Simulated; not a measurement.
# Al: band-structure calculation

The run: band-structure calculation of Al (1 atom in the cell). Method and program: DFT, PBE, all-electron LAPW, scalar-relativistic, no spin polarisation.

The structure derives from an entry of the Crystallography Open Database. It belongs to a series of runs on one base structure; here: equal xx and yy strain of -1 %.

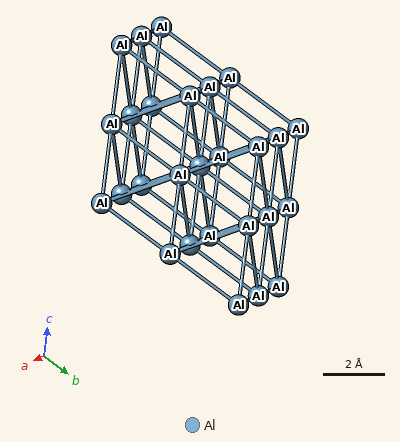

Fig. 1: The structure (ball-and-stick view of the reduced cell, repeated 2 × 2 × 2, seen slightly off an axis). Near neighbours in the crystal (not all of them lie inside the picture): Al has 12 Al at 2.83 to 2.85 Å.

**Input file**
```yaml
crystal:
  lattice:
    - [0.0, 2.0037402, 2.02398]
    - [2.0037402, 0.0, 2.02398]
    - [2.0037402, 2.0037402, 0.0]
  atoms:
    - { symbol: Al, position: [0.0, 0.0, 0.0] }
kpoints:
  mp_grid: { grid: [14, 14, 14] }
  band_path:
    path:
      - [0.0, 0.0, 0.0]
      - [0.0, 0.5, 0.5]
      - [0.25, 0.75, 0.5]
      - [0.0, 0.5, 0.0]
      - [0.0, 0.0, 0.0]
      - [0.5, 0.5, 0.0]
      - [0.3725125, 0.6274875, 0.0]
      - [-0.3725125, 0.3725125, 0.0]
      - [0.0, 0.0, 0.0]
    npoints: 5
scf:
  occupations: { method: fermi_dirac, width: 0.05 }
hamiltonian:
  xc: pbe
  pseudopotentials: { kind: all_electron, lapw: { basis_error: 0.001 } }
output:
  forces: true
  stress: true
  eigenvalues: true
```

Run on 1 thread of Intel Xeon @ 2.90GHz (Ice Lake), 64 GiB of memory available, shared host.

Launch command:
```bash
dft run input.yaml --threads 1 --pin off --max-ram 3072MiB --backend cpu --events-out ev --progress --plain --runs-dir out
```

**The program's output**
```
LAPW: plane waves up to 5.947 Å⁻¹, error target 1.0e-3 eV per atom; small_component_spin mean_spin; Al in spheres of 1.417 Å, 11 of its electrons in bands, Dirac shells [] (how accurate: hamiltonian.pseudopotentials.lapw.basis_error, Limitations)
Engine: dft, x86_64-unknown-linux-gnu
Pseudopotentials: kind: all_electron
Pseudopotential: Al, LAPW, valence charge 11, lapw/all_electron/scalar/gaussian/Al, Koelling and Harmon's equation, gaussian nucleus
Functional definition: PBE
  parameter kappa = 0.804
  parameter beta = 0.06672455060314922
  exchange = pbe_x(kappa = kappa, mu = beta*pi^2/3)
  correlation = pbe_c(beta = beta)
Crystal: 1 atoms, lattice volume = 16.252 Å³
Basis set: ecut = 134.73093538130772 eV, 59 PW (Γ), exchange–correlation at level 2
Bands: 10, of which v1, the nominal top of the filled ones, is band 6 counted from 1 (5 counted from 0)
Symmetry: 16 space group operations
Space group: I4/mmm (ITA 139), of the structure as read, at distance tolerance 2.5e-5 Å
k-points: 244 of 2744
Non-local potential: Al, projectors of the file, none
Initial density: superposition of atomic densities (chi_scale 0.1, normalization cell)
Initial wavefunctions: plane waves of lowest kinetic energy (no species holds an atomic orbital)
Functional: x = pbe(κ = 0.804, μ = 0.2195149727645171), c = pbe(β = 0.06672455060314922)
iter 1 solved again at ethr=1.05e-4 eV; its pass at ethr=1.00e-1 eV (dr2=1.16e-2 eV) is discarded
SCF iter   1: F=—  HF=-6607.542247 eV  |F-HF|=—  |Δ(HF+E_count)|=         —  Δρ=1.14e-2  dr2=1.17e-2  ethr=1.05e-4  ⟨swp⟩=3.4  Hψ=18804  notcnv=0
preconditioner: auto → none  [metal: Δε(μ)=0.018 eV  Ē_g=13.376 eV  σ=0.050 eV  W_gap=0.09  n_scr=0 (ndim 8)  ℏωp=16.0 eV  f_vac=0.000  D(μ)=0.48/eV (n_scr^D=0)]
SCF iter   2: F=—  HF=-6607.521612 eV  |F-HF|=—  |Δ(HF+E_count)|=   2.06e-2  Δρ=5.46e-3  dr2=2.71e-3  ethr=1.05e-4  ⟨swp⟩=2.0  Hψ=6797  notcnv=0
iter 3 solved again at ethr=1.01e-7 eV; its pass at ethr=2.46e-5 eV (dr2=1.11e-5 eV) is discarded
SCF iter   3: F=—  HF=-6607.516980 eV  |F-HF|=—  |Δ(HF+E_count)|=   4.63e-3  Δρ=3.04e-4  dr2=1.12e-5  ethr=1.01e-7  ⟨swp⟩=2.1  Hψ=11628  notcnv=0
SCF iter   4: F=—  HF=-6607.516960 eV  |F-HF|=—  |Δ(HF+E_count)|=   1.98e-5  Δρ=7.51e-5  dr2=9.02e-7  ethr=1.01e-7  ⟨swp⟩=2.0  Hψ=6727  notcnv=0
SCF iter   5: F=-6607.516960 eV  HF=-6607.516960 eV  |F-HF|=1.96e-9  |Δ(HF+E_count)|=   9.48e-9  Δρ=2.92e-6  dr2=8.75e-10  ethr=8.20e-9  ⟨swp⟩=2.0  Hψ=6727  notcnv=0
SCF 1 converged in 5 iterations: F = -6607.516960 eV  dr2 = 8.75e-10
```

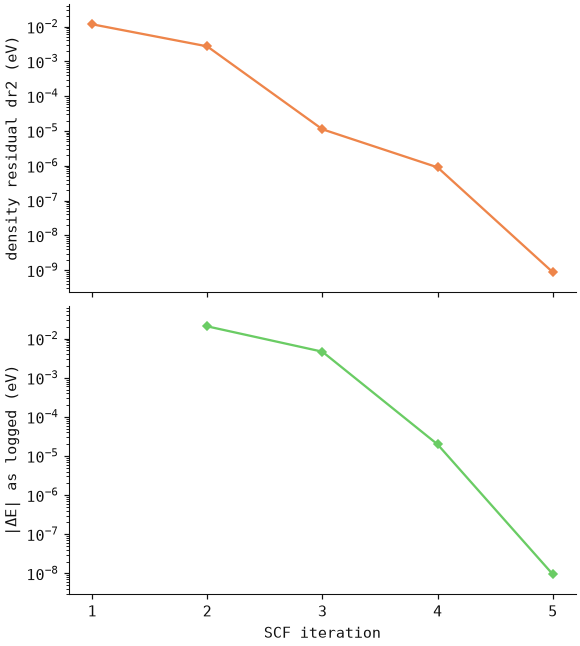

Fig. 2: Convergence of the self-consistent field: density residual dr2 and size of the energy change against the SCF iteration. The residual falls at every step.

```
NSCF: frozen V_eff on 41 k-points
SCF converged after 5 iterations
Free energy (F): -6607.516960 eV
Harris-Foulkes:  -6607.516960 eV  (|F-HF|=1.96e-9)
Internal energy: -6607.512918 eV  (E = F + TS)
E sigma→0 (E₀):  -6607.514939 eV
Entropy (-TS):   -0.004042 eV (-4.042 meV/atom)
Fermi energy:    9.977934 eV
--- Per-component energies (eV) ---
  E_band       = -499.471135
  E_kinetic    = 6621.310806
  E_xc         = -507.300979
  E_electrostatic = -12721.522744  (all electrons and nuclei)
  E_smearing   = -0.004042  (= −TS)
  E_closure    = 0.000000  (closes the sum)
  E_atoms      = -6603.782923  (free atoms, spherical and without spin; not in F)
  Σ components = -6607.516960   (vs F -6607.516960, Δ=0.00e0)
  Basis errors (estimates in eV, not in F): energy 3.0e-4 per atom: plane waves 2.7e-4 (1.4e-4 summed), levels above the bands 3.8e-127, relativity 8.3e-9, radial functions 3.0e-5, core shells 5.9e-16; eigenvalues (radial functions only) 6.3e-5; not estimated: angular momenta, meshes, grids; target (lapw.basis_error) 1.0e-3; muffin-tin radii Al 1.417 Å
--- Forces (eV/Å), atoms counted from 1 ---
  atom   1  Al    -0.00000000     0.00000000     0.00000000
  max |Σ_I F_I| component: 2.47e-32 eV/Å
--- Stress (GPa, compression-positive) ---
        1.161296       0.000000       0.000000
        0.000000       1.161296       0.000000
        0.000000       0.000000       0.605399
  P = ⅓ Tr σ = 0.9760 GPa (9.760 kbar)
--- Band table (eV; the first three rows and the last of 244) ---
  k-point 0: bands = ["-93.4172", "-54.8684", "-54.8681", "-54.8681", "-1.2334", "22.6258", "22.7371", "22.7371", "24.3052", "24.3052"]
  k-point 1: bands = ["-93.4170", "-54.8694", "-54.8684", "-54.8682", "-1.0932", "20.5709", "22.2243", "22.3022", "24.9209", "24.9593"]
  k-point 2: bands = ["-93.4166", "-54.8727", "-54.8690", "-54.8687", "-0.6734", "17.6652", "21.5884", "21.6877", "24.8213", "26.0661"]
  k-point 243: bands = ["-93.4133", "-54.8909", "-54.8770", "-54.8770", "6.9488", "8.2635", "15.3443", "15.7947", "15.7947", "19.3426"]
```

**File bands.tsv**
```
# k_distance	band_0	band_1	band_2	band_3	band_4	band_5	band_6	band_7	band_8	band_9
# fermi_ev = 9.977934
# lock_threshold_ev = 1e-6
# [0, 0, 0] at k_distance = 0.000000
# [0, 0.5, 0.5] at k_distance = 1.567864
# [0.25, 0.75, 0.5] at k_distance = 2.343957
# [0, 0.5, 0] at k_distance = 3.452605
# [0, 0, 0] at k_distance = 4.805904
# [0.5, 0.5, 0] at k_distance = 6.358090
# [0.3725125, 0.6274875, 0] at k_distance = 6.923444
# [-0.3725125, 0.3725125, 0] at k_distance = 8.818160
# [0, 0, 0] at k_distance = 10.470100
# levels_relative_to = fermi_ev
# free_energy_ev = -6607.516960
# largest_residual_norms_ev = 1.970e-3 1.490e-3 2.105e-3 1.540e-3 1.178e-3 1.641e-3 1.254e-3 1.445e-3 2.389e-3 3.171e-3
0.000000	-103.395130	-64.846294	-64.845988	-64.845988	-11.211323	12.647876	12.759156	12.759156	14.327239	14.327239
0.313573	-103.394747	-64.848204	-64.847161	-64.846924	-10.842766	10.555011	10.639945	10.869255	13.517527	16.225714
0.627146	-103.393744	-64.853996	-64.849434	-64.849374	-9.743274	8.401145	8.479512	8.486855	11.003528	11.938193
0.940719	-103.392505	-64.861042	-64.852398	-64.852239	-7.931539	6.075503	6.700716	6.842665	6.916776	10.481442
1.254291	-103.391503	-64.866712	-64.854853	-64.854515	-5.446942	1.692411	5.614810	5.906801	5.978236	9.512915
1.567864	-103.391123	-64.868885	-64.855816	-64.855409	-2.883552	-1.506579	5.251142	5.595083	5.665597	9.176545
1.723083	-103.391121	-64.868550	-64.856130	-64.855394	-2.801101	-1.419794	3.830551	5.077899	7.182618	9.898947
1.878301	-103.391119	-64.867608	-64.857029	-64.855411	-2.553646	-1.161644	2.419113	3.960339	9.093562	11.418029
2.033520	-103.391119	-64.866165	-64.858476	-64.855431	-2.140899	-0.741221	1.172912	2.820253	11.168341	13.216295
2.188739	-103.391118	-64.864328	-64.860296	-64.855456	-1.562391	-0.193733	0.094002	1.818344	13.398182	15.097127
2.343957	-103.391118	-64.862313	-64.862313	-64.855462	-0.817619	-0.817619	0.209799	1.260601	15.771204	15.771204
2.565687	-103.391217	-64.863464	-64.861099	-64.854526	-1.928827	-1.659552	1.665200	2.414737	14.699250	15.142891
2.787416	-103.391478	-64.865744	-64.857893	-64.852823	-3.096612	-2.790288	3.860602	4.474063	13.662483	14.138340
3.009146	-103.391798	-64.867908	-64.853923	-64.851348	-3.943973	-3.658565	6.396323	6.854716	12.903517	13.290399
3.230875	-103.392058	-64.869407	-64.850719	-64.850408	-4.454085	-4.192621	9.161482	9.376546	12.383579	12.626764
3.452605	-103.392156	-64.869925	-64.850078	-64.849473	-4.624264	-4.372362	11.434078	11.467168	11.665898	11.725023
3.723264	-103.392441	-64.867662	-64.849724	-64.849156	-6.882531	-1.633032	10.917221	11.119680	12.442566	12.729455
3.993924	-103.393185	-64.861704	-64.848757	-64.848289	-8.759456	1.681751	10.841367	11.002298	13.878630	14.205536
4.264584	-103.394103	-64.854327	-64.847548	-64.847190	-10.116041	5.408123	11.211754	11.332407	14.651470	15.649731
4.535244	-103.394846	-64.848379	-64.846555	-64.846320	-10.936639	9.435913	11.981652	12.066994	14.952486	15.439297
4.805904	-103.395130	-64.846294	-64.845988	-64.845988	-11.211323	12.647876	12.759156	12.759156	14.327239	14.327239
5.116341	-103.394762	-64.848493	-64.846844	-64.846844	-10.850065	10.681935	10.681935	10.844188	13.583047	15.766438
5.426778	-103.393798	-64.854182	-64.849085	-64.849085	-9.772211	8.527788	8.568080	8.568080	10.593450	12.053732
5.737215	-103.392606	-64.861128	-64.851849	-64.851849	-7.995656	5.744810	6.783670	7.039976	7.039976	10.636768
6.047652	-103.391643	-64.866731	-64.854093	-64.854093	-5.557810	1.439196	5.722010	6.122437	6.122437	9.692691
6.358090	-103.391278	-64.868880	-64.854977	-64.854977	-3.029113	-1.714450	5.366320	5.816815	5.816815	9.364628
6.471160	-103.391276	-64.868707	-64.855250	-64.854894	-2.985302	-1.668236	4.259070	5.857676	6.599390	9.808092
6.584231	-103.391270	-64.868180	-64.856016	-64.854642	-2.853840	-1.530568	2.845553	5.980290	7.183448	10.993061
6.697302	-103.391270	-64.867344	-64.857223	-64.854235	-2.634643	-1.306328	1.427736	6.184757	7.600561	12.584714
6.810373	-103.391284	-64.866227	-64.858709	-64.853713	-2.327582	-1.029410	0.088534	6.471170	8.009444	14.362873
6.923444	-103.391322	-64.864860	-64.860291	-64.853084	-1.932481	-1.425540	-0.426746	6.839695	8.469283	16.225560
7.302387	-103.391670	-64.866618	-64.856687	-64.851297	-3.507518	-3.208558	3.596606	8.087020	9.873902	17.370590
7.681331	-103.392090	-64.869529	-64.850965	-64.849715	-4.499973	-4.241007	9.009565	10.259722	11.810951	13.362819
8.060274	-103.392090	-64.869529	-64.850965	-64.849715	-4.499973	-4.241007	9.009565	10.259722	11.810951	13.362819
8.439217	-103.391670	-64.866618	-64.856687	-64.851297	-3.507518	-3.208558	3.596606	8.087020	9.873902	17.370590
8.818160	-103.391322	-64.864860	-64.860291	-64.853084	-1.932481	-1.425540	-0.426746	6.839695	8.469283	16.225560
9.148548	-103.391678	-64.863679	-64.859912	-64.850917	-4.813880	-0.271588	1.226266	8.388100	10.233389	18.992175
9.478936	-103.392506	-64.862383	-64.854632	-64.848773	-7.574288	2.147012	3.654330	10.635069	12.619981	16.300852
9.809324	-103.393668	-64.856255	-64.850168	-64.847189	-9.582623	5.319232	6.669228	13.505571	14.341813	15.456831
10.139712	-103.394710	-64.849124	-64.847284	-64.846266	-10.802250	9.192577	10.025593	13.155917	14.583594	15.496166
10.470100	-103.395130	-64.846294	-64.845988	-64.845988	-11.211323	12.647876	12.759156	12.759156	14.327239	14.327239
```

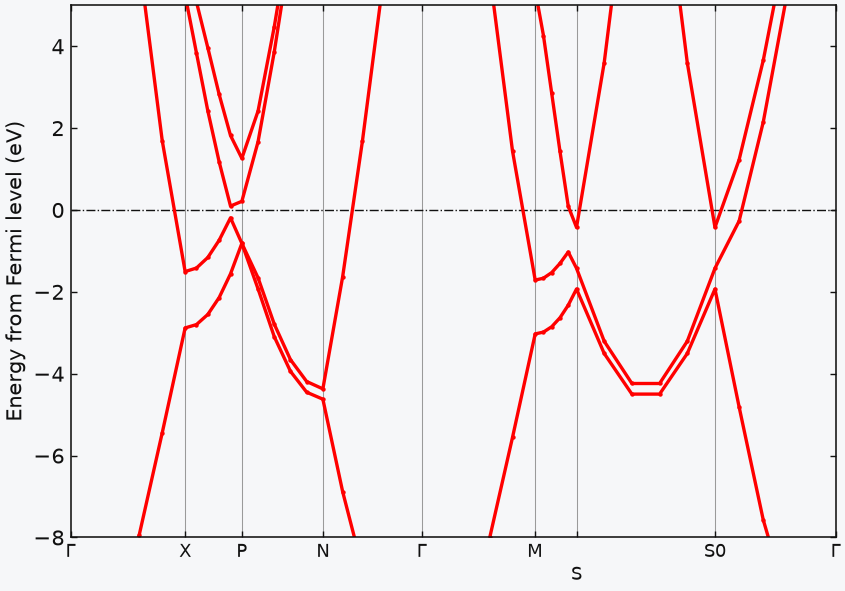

Fig. 3: Band structure along Γ–X–P–N–Γ–M–S–S0–Γ, with energies from the Fermi level. Bands cross the Fermi level: a metal at this level of theory.

**Summary**

| quantity | value |
| --- | --- |
| outcome | converged |
| space group (tolerance 0.01 Å) | I4/mmm (139) |
| electrons in bands | 11 |
| free energy | −6607.5170 eV |
| Fermi energy | 9.978 eV |
| pressure | 0.98 GPa |
| electronic character | metal |
| largest force (length of the vector) | under 0.001 eV/Å |
| wall time | 7.6 s |
| peak memory | 0.28 GiB |
